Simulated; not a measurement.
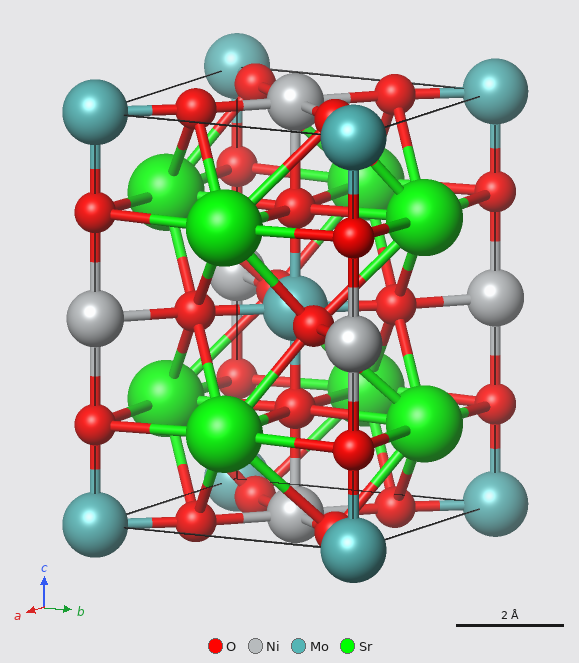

View from a general direction, drawn as a ball-and-stick model. One conventional unit cell is framed, with atoms on its boundary repeated.

The composition is Sr$_{2}$NiMoO$_{6}$.

Question: Give the coordination environment of Mo.

Answer: Each Mo has six O in an octahedral arrangement at about 1.9 Å.

Question: What is O bonded to?

Answer: Each O has four Sr, one Mo and one Ni in a distorted octahedral arrangement (about 2.6 to 2.9 Å to Sr, 1.9 Å to Mo, 2.0 Å to Ni).

Question: How do the bonded atoms link up through the crystal?

Answer: The bonds build a three-dimensional framework.

The cell started as a structure as deposited in the Crystallography Open Database. Earlier steps of the study may have refined or changed the cell and positions. It was the input of a calculation with the program.

Time and hardware: the run behind this (10 atoms in its input) needed 12 s (wall time) on 4 threads of Arm Neoverse V2, with a peak memory of 0.97 GiB. The host was shared, and the program was a development build.
